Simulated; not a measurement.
Cell and atoms:

```yaml
crystal:
  lattice:
    - [3.63400, 0.00000, 0.00000]
    - [0.00000, 3.63400, 0.00000]
    - [0.00000, 0.00000, 3.63400]
  atoms:
    - { symbol: K, position: [0.00000, 0.00000, 0.00000] }
    - { symbol: Cl, position: [0.50000, 0.50000, 0.50000] }
```

> Summarise the structure in words.

The formula is KCl. Its lattice is primitive cubic, its space group Pm-3m (No. 221). Type of structure: caesium chloride (CsCl, B2) type. Atoms per cell: 2 (1 K, 1 Cl). About every K there are eight Cl in a cubic arrangement at 3.15 Å. The neighbours of Cl are eight K in a cubic arrangement at 3.15 Å. The bonds build a three-dimensional framework.

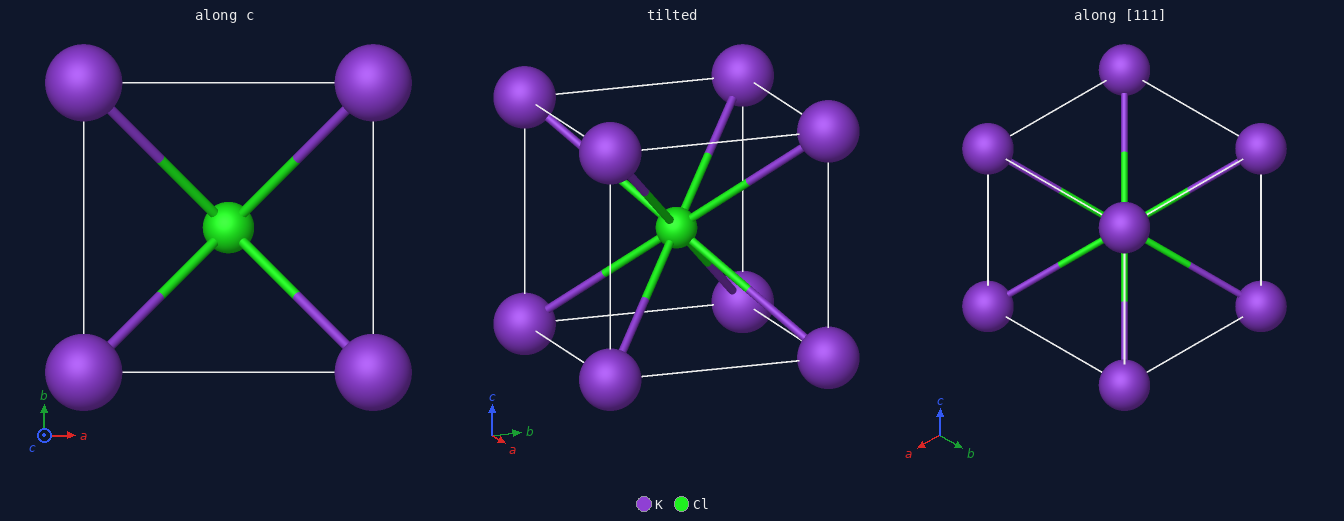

An orthographic ball-and-stick view of the structure, along the c axis, slightly off an axis and along [111]. One conventional unit cell is framed, with atoms on its boundary repeated.

The initial geometry was a structure as deposited in the Crystallography Open Database. Earlier steps of the study may have refined or changed the cell and positions. The program was used for an electronic-structure calculation on it.

Timing: the run behind this (2 atoms in its input) needed 5 s (wall time) on one thread (processor not recorded). The program was a development build.
